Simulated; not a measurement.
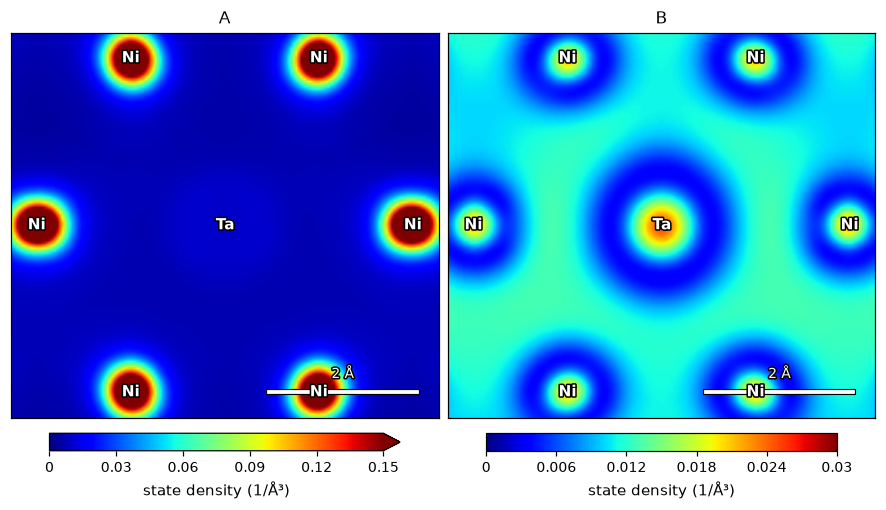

TaNi3: densities of the states in two energy windows, on the (100) plane of the conventional cell.

Space group Pmmn; not relaxed (largest force 0.8 eV/Å); spin-polarised. Spin-orbit coupling, left out here, splits and shifts the levels of such heavy elements, by tenths of an eV up to several eV.

The calculation used an electronic-structure code, DFT PBE, scalar-relativistic, plane waves, PAW.

Core electrons are frozen (PAW), so the fields are smoothed inside the atomic spheres.

### The windows, about the Fermi level, are −9.1 to −6.0 eV and −6.0 to −3.0 eV. Which panel shows which?

Panel A: −6.0 to −3.0 eV, the middle third of the occupied valence band, mainly Ni 3d (60 %), Ta 5d (20 %) and Ni 4s (15 %).
Panel B: −9.1 to −6.0 eV, the lower third of the occupied valence band, mainly Ni 4s (60 %) and Ta 6s (30 %).
The characters are Löwdin shares on a minimal set of atomic orbitals.

Run time: 120 s on 2 threads of AMD EPYC 9R14 (Zen 4), on a shared host, peak memory 2 GiB.
